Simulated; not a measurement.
Al$_{2}$Ru: geometry relaxation (part 1 of 4)

Al$_{2}$Ru (I4/mmm, 3 atoms in the cell), computed with DFT r2SCAN, scalar-relativistic, plane waves, PAW, no spin polarisation.

The structure derives from a Materials Project entry. The run did not end well. It belongs to a series of runs on one base structure; here: relaxed ecut: 200 eV.

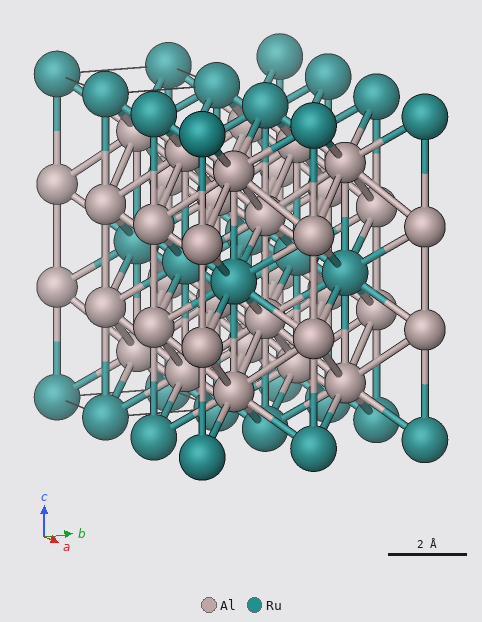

**Figure 1.** The structure as given in the input (ball-and-stick view of the cell 2 times as large as that of the calculation, set on its symmetry axes, repeated 3 × 2 × 1, seen slightly off an axis).

## Input file
```yaml
crystal:
  lattice:
    - [-1.56042162, 1.56042162, 4.22180559]
    - [1.56042162, -1.56042162, 4.22180559]
    - [1.56042162, 1.56042162, -4.22180559]
  atoms:
    - { symbol: Al, position: [0.65920219, 0.65920219, 0.0] }
    - { symbol: Al, position: [0.34079781, 0.34079781, 0.0] }
    - { symbol: Ru, position: [0.0, 0.0, 0.0] }
basis:
  ecutwfc: 200
kpoints:
  mp_grid: { grid: [18, 18, 18] }
hamiltonian:
  xc: r2scan
scf:
  occupations: { method: gaussian, width: 0.1 }
output:
  forces: true
  stress: true
  eigenvalues: true
relax:
  adjacent_minimum: "off"
  f_tol: 0.01
  max_steps: 60
  cell: { stress_tol: 0.05 }
```

Machine: 1 thread of Intel Xeon (Granite Rapids), 192 GiB of memory available, shared host.

Run as:
```bash
dft run input.yaml --threads 1 --pin off --max-ram 2560MiB --backend cpu --events-out ev --progress --plain --runs-dir out
```

## Log
```
Warning: basis.ecutwfc = 200 eV is below the records' recommended 500 eV, and the density's cutoff is lower with it unless basis.ecutrho_ratio is high enough to keep the records' density cutoff: compare with a run at a higher cutoff
basis.fft_grid_basis auto: the FFT boxes are laid along the combinations [[1, 0, 1], [0, 1, 1], [0, 0, 1]] of the cell's own vectors, 3.121, 3.121 and 4.764 Å long. The dense box has 15×15×24 points. Along the cell's own vectors, as sized, it would have 24×24×24, 2.56 times as many. Of the 16 symmetry operations that the crystal satisfies within crystal.symmetry.tolerance (time reversal apart; of a slab, those that keep its plane) the dense box along the cell's own vectors carries 16, and the one as laid loses 12 of those. basis.fft_grid_basis: typed keeps the cell's own vectors: state it where this run's energies or levels are differenced outside the engine with another run's, or held beside a run that keeps those vectors.
Engine: dft, x86_64-unknown-linux-gnu
Pseudopotentials: kind: paw
Pseudopotential: Al, paw, valence charge 3, recommended cutoff 500 eV (meta_gga), Al.paw
Pseudopotential: Ru, paw, valence charge 16, recommended cutoff 500 eV (meta_gga), Ru.paw
Functional definition: r2SCAN
  parameter k0 = 0.174
  parameter k1 = 0.065
  parameter a1 = 4.9479
  exchange = r2scan_x(k0 = k0, k1 = k1, a1 = a1)
  correlation = r2scan_c
Crystal: 3 atoms, lattice volume = 41.119 Å³
Basis set: ecut = 200 eV, 277 PW (Γ), FFT grids on a1+a3, a2+a3, a3, exchange–correlation on 60×60×96 points (64 copies of the dense FFT grid, shifted against one another)
Bands: 15, of which v1, the nominal top of the filled ones, is band 11 counted from 1 (10 counted from 0)
Symmetry: 16 space group operations
Space group: I4/mmm (ITA 139), of the structure as read, at distance tolerance 3.5e-5 Å
k-points: 480 of 5832
Non-local potential: Al, projectors of the file, l = 0: 2, l = 1: 2, l = 2: 1
Non-local potential: Ru, projectors of the file, l = 0: 3, l = 1: 2, l = 2: 2, l = 3: 1
PAW form: soft (Blöchl's): semilocal exchange-correlation on the pseudo side does not see the compensation charge
PAW frozen core: Al, regenerated for the run's functional (the file was generated under x = pbe(κ = 0.804, μ = 0.2195149727645171), c = pbe(β = 0.06672455060314922))
PAW frozen core: Ru, regenerated for the run's functional (the file was generated under x = pbe(κ = 0.804, μ = 0.2195149727645171), c = pbe(β = 0.06672455060314922))
PAW one-centre angular grid: Al, 302 points (default); XC on 160 Gauss nodes
PAW one-centre angular grid: Ru, 590 points (default); XC on 160 Gauss nodes
Initial density: superposition of atomic densities (neutral atoms: chi_scale 0, normalization atom), corrected by the library's trained network
Initial wavefunctions: pseudopotential atomic-orbital guess
Functional: x = r2scan, c = r2scan; τ floored in thin density (d = 2e-4 eV/Å³)
SCF iter   1: F=—  HF=-6964.753043 eV  |F-HF|=—  |Δ(HF+E_count)|=         —  Δρ=9.77e-2  dr2=2.73e0  dr2_τ=5.76e-1  ethr=1.77e-3  ⟨swp⟩=5.2  Hψ=36894  notcnv=0
preconditioner: auto → none  [insulator: Δε(μ)=0.419 eV  Ē_g=7.870 eV  σ=0.100 eV  W_gap=1.00  n_scr=10 (ndim 8)  ℏωp=21.7 eV  f_vac=0.000  D(μ)=0.00/eV (n_scr^D=0)  ε∞_Penn≈8.6]
SCF iter   2: F=—  HF=-6964.876969 eV  |F-HF|=—  |Δ(HF+E_count)|=   1.24e-1  Δρ=8.12e-2  dr2=4.97e0  dr2_τ=3.92e-1  ethr=1.77e-3  ⟨swp⟩=2.8  Hψ=19020  notcnv=0
SCF iter   3: F=—  HF=-6964.132987 eV  |F-HF|=—  |Δ(HF+E_count)|=   7.44e-1  Δρ=3.06e-2  dr2=1.26e-1  dr2_τ=4.27e-2  ethr=1.77e-3  ⟨swp⟩=2.2  Hψ=17129  notcnv=0  defer=4
SCF iter   4: F=—  HF=-6964.121613 eV  |F-HF|=—  |Δ(HF+E_count)|=   1.14e-2  Δρ=7.22e-3  dr2=1.56e-2  dr2_τ=1.91e-3  ethr=5.72e-4  ⟨swp⟩=2.7  Hψ=16525  notcnv=0
SCF iter   5: F=—  HF=-6964.121957 eV  |F-HF|=—  |Δ(HF+E_count)|=   3.44e-4  Δρ=1.69e-3  dr2=6.70e-4  dr2_τ=1.02e-4  ethr=7.11e-5  ⟨swp⟩=1.7  Hψ=9018  notcnv=0
SCF iter   6: F=—  HF=-6964.122129 eV  |F-HF|=—  |Δ(HF+E_count)|=   1.72e-4  Δρ=1.94e-4  dr2=1.81e-5  dr2_τ=1.87e-6  ethr=3.05e-6  ⟨swp⟩=2.9  Hψ=12572  notcnv=0
SCF iter   7: F=—  HF=-6964.122125 eV  |F-HF|=—  |Δ(HF+E_count)|=   4.02e-6  Δρ=2.28e-5  dr2=3.05e-7  dr2_τ=6.30e-9  ethr=8.21e-8  ⟨swp⟩=2.5  Hψ=9887  notcnv=0
SCF iter   8: F=-6964.122125 eV  HF=-6964.122125 eV  |F-HF|=4.64e-9  |Δ(HF+E_count)|=   1.83e-8  Δρ=5.26e-6  dr2=8.98e-9  dr2_τ=3.10e-10  ethr=4.55e-10  ⟨swp⟩=4.4  Hψ=24064  notcnv=0
SCF 1 converged in 8 iterations: F = -6964.122125 eV  dr2 = 8.98e-9
  greatest PAW one-centre occupation: 1.083 electrons in one spin orbital (limit 2), on the Ru atom at site 2 (counted from 0), in its partial waves of l = 1
relax step   1: F+E_penalty+E_count = -6964.12212478 eV  Δ(F+E_penalty+E_count) = +0.000e0 eV  max|allowed force component| = 5.347e-1 eV/Å  Δτ_max = 0.0000 Å  P = -3.731 GPa  Ω = 41.119 Å³  (8 SCF iters, dr2 threshold 1.00e-7 eV, accepted)
Crystal: 3 atoms, lattice volume = 40.306 Å³
Basis set: ecut = 200 eV, 261 PW (Γ), FFT grids on a1+a3, a2+a3, a3, exchange–correlation on 60×60×96 points (64 copies of the dense FFT grid, shifted against one another)
Initial density: handed on by an earlier stage of this run
Initial wavefunctions: those handed on with the density
iter 1 solved again at ethr=2.72e-5 eV; its pass at ethr=3.10e-3 eV (dr2=5.99e-3 eV) is discarded
SCF iter   1: F=—  HF=-6964.833555 eV  |F-HF|=—  |Δ(HF+E_count)|=         —  Δρ=5.91e-3  dr2=6.01e-3  dr2_τ=2.72e-2  ethr=2.72e-5  ⟨swp⟩=1.0  Hψ=47587  notcnv=0
preconditioner: auto → Kerker (q_TF=auto, 2.466 Å⁻¹)  [metal: Δε(μ)=0.005 eV  Ē_g=8.041 eV  σ=0.100 eV  W_gap=0.03  n_scr=10 (ndim 8)  ℏωp=21.9 eV  f_vac=0.000  D(μ)=0.29/eV (n_scr^D=0)]
SCF iter   2: F=—  HF=-6964.859679 eV  |F-HF|=—  |Δ(HF+E_count)|=   2.61e-2  Δρ=3.39e-3  dr2=2.05e-3  dr2_τ=2.16e-4  ethr=2.72e-5  ⟨swp⟩=2.0  Hψ=11180  notcnv=0
SCF iter   3: F=—  HF=-6964.859609 eV  |F-HF|=—  |Δ(HF+E_count)|=   6.98e-5  Δρ=4.97e-4  dr2=9.88e-5  dr2_τ=1.15e-5  ethr=9.31e-6  ⟨swp⟩=2.0  Hψ=11824  notcnv=0
SCF iter   4: F=—  HF=-6964.859618 eV  |F-HF|=—  |Δ(HF+E_count)|=   8.99e-6  Δρ=2.52e-4  dr2=1.69e-5  dr2_τ=7.17e-7  ethr=4.49e-7  ⟨swp⟩=1.7  Hψ=9170  notcnv=0
SCF iter   5: F=—  HF=-6964.859619 eV  |F-HF|=—  |Δ(HF+E_count)|=   4.18e-7  Δρ=8.66e-5  dr2=3.55e-6  dr2_τ=7.67e-7  ethr=7.68e-8  ⟨swp⟩=2.4  Hψ=10270  notcnv=0
SCF iter   6: F=-6964.859618 eV  HF=-6964.859618 eV  |F-HF|=8.96e-9  |Δ(HF+E_count)|=   4.09e-7  Δρ=1.05e-5  dr2=4.26e-8  dr2_τ=1.65e-9  ethr=1.36e-9  ⟨swp⟩=2.5  Hψ=26044  notcnv=0
SCF 2 converged in 6 iterations: F = -6964.859618 eV  dr2 = 4.26e-8
relax step   2: F+E_penalty+E_count = -6964.85961836 eV  Δ(F+E_penalty+E_count) = -7.375e-1 eV  max|allowed force component| = 4.171e-1 eV/Å  Δτ_max = 0.0211 Å  P = +13.120 GPa  Ω = 40.306 Å³  energy of the carried Pulay correction = +8.386e-1 eV  (6 SCF iters, dr2 threshold 3.00e-7 eV, rejected (line search))
[... from here on the SCF iterations and repeated set-up lines of each step are left out, up to the last step ...]
SCF 3 converged in 9 iterations: F = -6964.322580 eV  dr2 = 8.49e-12
relax step   3: F+E_penalty+E_count = -6964.32258047 eV  Δ(F+E_penalty+E_count) = -2.005e-1 eV  max|allowed force component| = 2.415e-1 eV/Å  Δτ_max = 0.0092 Å  P = +0.246 GPa  Ω = 40.936 Å³  energy of the carried Pulay correction = +1.869e-1 eV  (9 SCF iters, accepted)
SCF 4 converged in 4 iterations: F = -6964.311792 eV  dr2 = 1.90e-7
relax step   4: F+E_penalty+E_count = -6964.31179218 eV  Δ(F+E_penalty+E_count) = +1.079e-2 eV  max|allowed force component| = 1.229e-1 eV/Å  Δτ_max = 0.0053 Å  P = +0.221 GPa  Ω = 40.949 Å³  energy of the carried Pulay correction = +1.742e-1 eV  (4 SCF iters, dr2 threshold 3.00e-7 eV, accepted)
SCF 5 converged in 5 iterations: F = -6964.305453 eV  dr2 = 1.71e-8
relax step   5: F+E_penalty+E_count = -6964.30545257 eV  Δ(F+E_penalty+E_count) = +6.340e-3 eV  max|allowed force component| = 4.620e-3 eV/Å  Δτ_max = 0.0064 Å  P = +0.329 GPa  Ω = 40.956 Å³  energy of the carried Pulay correction = +1.668e-1 eV  (5 SCF iters, dr2 threshold 3.00e-7 eV, accepted)
SCF 6 converged in 3 iterations: F = -6964.278735 eV  dr2 = 1.13e-7
relax step   6: F+E_penalty+E_count = -6964.27873487 eV  Δ(F+E_penalty+E_count) = +2.672e-2 eV  max|allowed force component| = 1.565e-3 eV/Å  Δτ_max = 0.0000 Å  P = -0.172 GPa  Ω = 40.982 Å³  energy of the carried Pulay correction = +1.400e-1 eV  (3 SCF iters, dr2 threshold 3.00e-7 eV, accepted)
SCF 7 converged in 2 iterations: F = -6964.288269 eV  dr2 = 2.36e-8
relax step   7: F+E_penalty+E_count = -6964.28826890 eV  Δ(F+E_penalty+E_count) = -9.534e-3 eV  max|allowed force component| = 6.890e-5 eV/Å  Δτ_max = 0.0001 Å  P = -0.002 GPa  Ω = 40.973 Å³  energy of the carried Pulay correction = +1.496e-1 eV  (2 SCF iters, dr2 threshold 9.80e-8 eV, accepted)
SCF 8 converged in 7 iterations: F = -6964.130332 eV  dr2 = 5.97e-12
relax step   8: F+E_penalty+E_count = -6964.13033225 eV  Δ(F+E_penalty+E_count) = +1.579e-1 eV  max|allowed force component| = 2.505e-2 eV/Å  Δτ_max = 0.0000 Å  P = -2.464 GPa  Ω = 40.973 Å³  stress off target by 4.52e0 GPa  SCF on the basis re-selected at this cell (its energy is not comparable with the rows above)  (7 SCF iters)
SCF 9 converged in 5 iterations: F = -6964.213934 eV  dr2 = 1.55e-8
relax step   9: F+E_penalty+E_count = -6964.21393398 eV  Δ(F+E_penalty+E_count) = -8.360e-2 eV  max|allowed force component| = 7.579e-3 eV/Å  Δτ_max = 0.0000 Å  P = -1.604 GPa  Ω = 40.887 Å³  energy of the carried Pulay correction = +7.912e-2 eV  (5 SCF iters, dr2 threshold 3.00e-7 eV, accepted)
SCF 10 converged in 4 iterations: F = -6964.336526 eV  dr2 = 2.16e-7
relax step  10: F+E_penalty+E_count = -6964.33652588 eV  Δ(F+E_penalty+E_count) = -1.226e-1 eV  max|allowed force component| = 8.425e-3 eV/Å  Δτ_max = 0.0008 Å  P = -0.260 GPa  Ω = 40.764 Å³  energy of the carried Pulay correction = +2.007e-1 eV  (4 SCF iters, dr2 threshold 3.00e-7 eV, accepted)
SCF 11 converged in 3 iterations: F = -6964.372707 eV  dr2 = 1.10e-7
relax step  11: F+E_penalty+E_count = -6964.37270741 eV  Δ(F+E_penalty+E_count) = -3.618e-2 eV  max|allowed force component| = 1.005e-3 eV/Å  Δτ_max = 0.0007 Å  P = +0.102 GPa  Ω = 40.729 Å³  energy of the carried Pulay correction = +2.369e-1 eV  (3 SCF iters, dr2 threshold 3.00e-7 eV, accepted)
SCF 12 converged in 3 iterations: F = -6964.363293 eV  dr2 = 1.49e-8
relax step  12: F+E_penalty+E_count = -6964.36329341 eV  Δ(F+E_penalty+E_count) = +9.414e-3 eV  max|allowed force component| = 2.046e-4 eV/Å  Δτ_max = 0.0001 Å  P = +0.003 GPa  Ω = 40.738 Å³  energy of the carried Pulay correction = +2.274e-1 eV  (3 SCF iters, dr2 threshold 1.52e-7 eV, accepted)
SCF 13 converged in 7 iterations: F = -6964.151845 eV  dr2 = 4.49e-12
relax step  13: F+E_penalty+E_count = -6964.15184538 eV  Δ(F+E_penalty+E_count) = +2.114e-1 eV  max|allowed force component| = 3.097e-2 eV/Å  Δτ_max = 0.0000 Å  P = -0.628 GPa  Ω = 40.738 Å³  stress off target by 2.10e0 GPa  SCF on the basis re-selected at this cell (its energy is not comparable with the rows above)  (7 SCF iters)
SCF 14 converged in 5 iterations: F = -6964.213501 eV  dr2 = 1.40e-8
relax step  14: F+E_penalty+E_count = -6964.21350118 eV  Δ(F+E_penalty+E_count) = -6.166e-2 eV  max|allowed force component| = 2.691e-3 eV/Å  Δτ_max = 0.0027 Å  P = +0.068 GPa  Ω = 40.672 Å³  energy of the carried Pulay correction = +5.975e-2 eV  (5 SCF iters, dr2 threshold 3.00e-7 eV, accepted)
SCF 15 converged in 3 iterations: F = -6964.206504 eV  dr2 = 2.70e-8
relax step  15: F+E_penalty+E_count = -6964.20650378 eV  Δ(F+E_penalty+E_count) = +6.997e-3 eV  max|allowed force component| = 1.073e-4 eV/Å  Δτ_max = 0.0000 Å  P = +0.003 GPa  Ω = 40.679 Å³  energy of the carried Pulay correction = +5.274e-2 eV  (3 SCF iters, dr2 threshold 6.80e-8 eV, accepted)
SCF 16 converged in 7 iterations: F = -6964.140578 eV  dr2 = 8.34e-13
relax step  16: F+E_penalty+E_count = -6964.14057829 eV  Δ(F+E_penalty+E_count) = +6.593e-2 eV  max|allowed force component| = 1.861e-2 eV/Å  Δτ_max = 0.0000 Å  P = +0.253 GPa  Ω = 40.679 Å³  stress off target by 2.50e0 GPa  SCF on the basis re-selected at this cell (its energy is not comparable with the rows above)  (7 SCF iters)
SCF 17 converged in 4 iterations: F = -6964.118237 eV  dr2 = 2.86e-7
relax step  17: F+E_penalty+E_count = -6964.11823671 eV  Δ(F+E_penalty+E_count) = +2.234e-2 eV  max|allowed force component| = 1.850e-3 eV/Å  Δτ_max = 0.0022 Å  P = +0.105 GPa  Ω = 40.696 Å³  energy of the carried Pulay correction = -2.355e-2 eV  (4 SCF iters, dr2 threshold 3.00e-7 eV, accepted)
SCF 18 converged in 3 iterations: F = -6964.107163 eV  dr2 = 5.08e-8
relax step  18: F+E_penalty+E_count = -6964.10716335 eV  Δ(F+E_penalty+E_count) = +1.107e-2 eV  max|allowed force component| = 4.548e-4 eV/Å  Δτ_max = 0.0002 Å  P = -0.009 GPa  Ω = 40.706 Å³  energy of the carried Pulay correction = -3.463e-2 eV  (3 SCF iters, dr2 threshold 1.15e-7 eV, accepted)
SCF 19 converged in 7 iterations: F = -6964.141416 eV  dr2 = 8.77e-13
relax step  19: F+E_penalty+E_count = -6964.14141550 eV  Δ(F+E_penalty+E_count) = -3.425e-2 eV  max|allowed force component| = 1.601e-2 eV/Å  Δτ_max = 0.0000 Å  P = +0.556 GPa  Ω = 40.706 Å³  stress off target by 2.54e0 GPa  SCF on the basis re-selected at this cell (its energy is not comparable with the rows above)  (7 SCF iters)
SCF 20 converged in 5 iterations: F = -6964.085252 eV  dr2 = 1.05e-8
relax step  20: F+E_penalty+E_count = -6964.08525217 eV  Δ(F+E_penalty+E_count) = +5.616e-2 eV  max|allowed force component| = 3.819e-3 eV/Å  Δτ_max = 0.0024 Å  P = -0.344 GPa  Ω = 40.755 Å³  energy of the carried Pulay correction = -5.714e-2 eV  (5 SCF iters, dr2 threshold 3.00e-7 eV, accepted)
SCF 21 converged in 3 iterations: F = -6964.112467 eV  dr2 = 1.04e-7
relax step  21: F+E_penalty+E_count = -6964.11246660 eV  Δ(F+E_penalty+E_count) = -2.721e-2 eV  max|allowed force component| = 1.176e-3 eV/Å  Δτ_max = 0.0002 Å  P = +0.165 GPa  Ω = 40.729 Å³  energy of the carried Pulay correction = -2.994e-2 eV  (3 SCF iters, dr2 threshold 3.00e-7 eV, accepted)
SCF 22 converged in 2 iterations: F = -6964.104163 eV  dr2 = 2.42e-8
relax step  22: F+E_penalty+E_count = -6964.10416274 eV  Δ(F+E_penalty+E_count) = +8.304e-3 eV  max|allowed force component| = 1.234e-3 eV/Å  Δτ_max = 0.0000 Å  P = +0.008 GPa  Ω = 40.737 Å³  energy of the carried Pulay correction = -3.825e-2 eV  (2 SCF iters, dr2 threshold 1.08e-7 eV, accepted)
SCF 23 converged in 7 iterations: F = -6964.153076 eV  dr2 = 8.27e-13
relax step  23: F+E_penalty+E_count = -6964.15307570 eV  Δ(F+E_penalty+E_count) = -4.891e-2 eV  max|allowed force component| = 1.618e-2 eV/Å  Δτ_max = 0.0000 Å  P = +0.744 GPa  Ω = 40.737 Å³  stress off target by 2.46e0 GPa  SCF on the basis re-selected at this cell (its energy is not comparable with the rows above)  (7 SCF iters)
SCF 24 converged in 4 iterations: F = -6964.105691 eV  dr2 = 2.46e-7
relax step  24: F+E_penalty+E_count = -6964.10569087 eV  Δ(F+E_penalty+E_count) = +4.738e-2 eV  max|allowed force component| = 1.806e-3 eV/Å  Δτ_max = 0.0022 Å  P = -0.003 GPa  Ω = 40.779 Å³  energy of the carried Pulay correction = -4.820e-2 eV  (4 SCF iters, dr2 threshold 3.00e-7 eV, accepted)
SCF 25 converged in 7 iterations: F = -6964.146526 eV  dr2 = 8.91e-13
```

The r2SCAN cell relaxation behind this (3 atoms in its input) lasted 4.6 min of wall time on one thread of Intel Xeon 6975P-C (Granite Rapids). The machine was shared with other jobs. The program was a development build.
